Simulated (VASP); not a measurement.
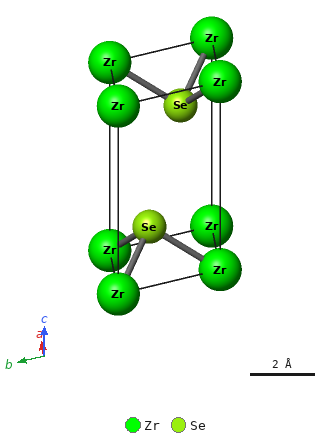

The starting structure (ball-and-stick view of the cell of the calculation, seen at an oblique angle). Near neighbours in the crystal (not all of them lie inside the picture): Zr has 6 Se at 2.68 Å; Se has 3 Zr at 2.68 Å.

# Run report: ZrSe2, geometry relaxation

- system: ZrSe2 (3 atoms in the cell)
- method: Kohn-Sham DFT of a periodic cell, LDA with D3(BJ), VASP PAW LDA potentials, recommended (VASP 6.6.1)

The structure derives from a Materials Project entry.

INCAR
```
SYSTEM = ZrSe2
ALGO = Fast ; EDIFF = 1E-7
EDIFFG = -0.01 ; ENCUT = 200
GGA = CA ; IBRION = 2
ISIF = 3 ; ISMEAR = 0
IVDW = 12 ; LASPH = .TRUE.
LCHARG = .FALSE. ; LREAL = .FALSE.
LWAVE = .FALSE. ; NELM = 60
NSW = 40 ; PREC = Accurate
SIGMA = 0.02
```

KPOINTS
```
k-points
0
G
  7 7 4
  0 0 0
```

POSCAR
```
ZrSe2
1.0
    3.8440320400      0.0000000000      0.0000000000
   -1.9220160100      3.3290293900      0.0000000000
    0.0000000000      0.0000000000      6.2908932500
Zr Se
1 2
Direct
    0.0000000000      0.0000000000      0.0000000000
    0.6666666700      0.3333333300      0.7620900300
    0.3333333300      0.6666666700      0.2379099700
```

Run as:
```bash
cat potpaw_LDA.64/Zr_sv/POTCAR potpaw_LDA.64/Se/POTCAR > POTCAR
mpirun -np 1 vasp_std > vasp.out
```

Parts of OUTCAR
```
SYSTEM = ZrSe2
   EDIFF = 1E-7
   EDIFFG = -0.01
   ENCUT = 200
   GGA = CA
   IBRION = 2
   ISIF = 3
   ISMEAR = 0
   IVDW = 12
   LASPH = .TRUE.
   LREAL = .FALSE.
   NELM = 60
   NSW = 40
   PREC = Accurate
```

What the run reported

| quantity | value |
| --- | --- |
| outcome | refused by the program |
| space group (tolerance 0.01 Å) | P-3m1 (164) |
| hardware | 1 thread of Intel Xeon (Sapphire Rapids), 64 GiB of memory available, shared host |

Diagnosis

The program refused the input: “Unsupported xc functional, please specify VDW_S6, VDW_S8, VDW_A1 and VDW_A2 in the INCAR file. ---->  I REFUSE TO CONTINUE WITH THIS SICK JOB ... BYE!!! <----”

Cost: the LDA+D3(BJ) cell relaxation behind this (3 atoms in its input) lasted 0.8 s of wall time on one MPI rank of Intel Xeon Platinum 8488C (Sapphire Rapids). The machine was shared with other jobs, which can slow a run.
